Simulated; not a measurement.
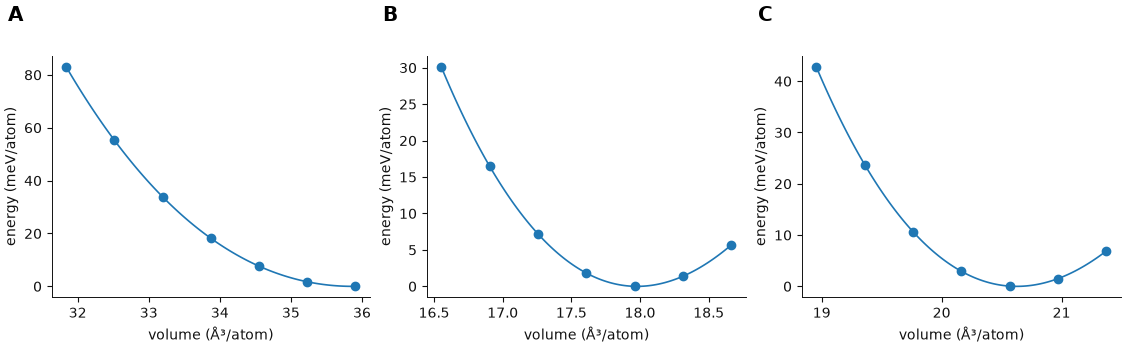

Each panel shows the energy against volume for one of these solids: Bi₂Te₃, R-3m (No. 166); MgS, Fm-3m (No. 225); Si, Fd-3m (No. 227).

Computed with an electronic-structure code: plane-wave DFT, no spin polarisation; energies at scaled volumes of the given cell, shape and fractions fixed, counted from the fit's minimum, third-order Birch-Murnaghan fit. Level: rPW86-PBE with rVV10.

> Match the panels to the solids.

A is Bi₂Te₃ (energy from 0.00 meV/atom to 83.01 meV/atom, V0 35.87 Å³/atom, B0 47.3 GPa); B is MgS (energy from 0.00 meV/atom to 30.10 meV/atom, V0 17.98 Å³/atom, B0 74.2 GPa); C is Si (energy from 0.05 meV/atom to 42.77 meV/atom, V0 20.63 Å³/atom, B0 87.2 GPa).

For Bi₂Te₃, limits of the calculation: the fit and the printed pressures may not fully agree, or the minimum may lie near the end of the range; the functional was run on potentials made for another functional; spin-orbit coupling left out, heavy elements; the atomic fractions, and in a volume scan the shape, are frozen while scaling, which makes layered, chain and framework solids too stiff.

For MgS, limits of the calculation: the functional was run on potentials made for another functional.

For Si, limits of the calculation: the functional was run on potentials made for another functional.

Run times: 3 timed runs behind this (inputs of 2 to 8 atoms) needed 13 to 95 s of wall time each, on 2 threads of various Arm Neoverse and Intel Xeon processors. The hosts were shared, and the program was a development build.
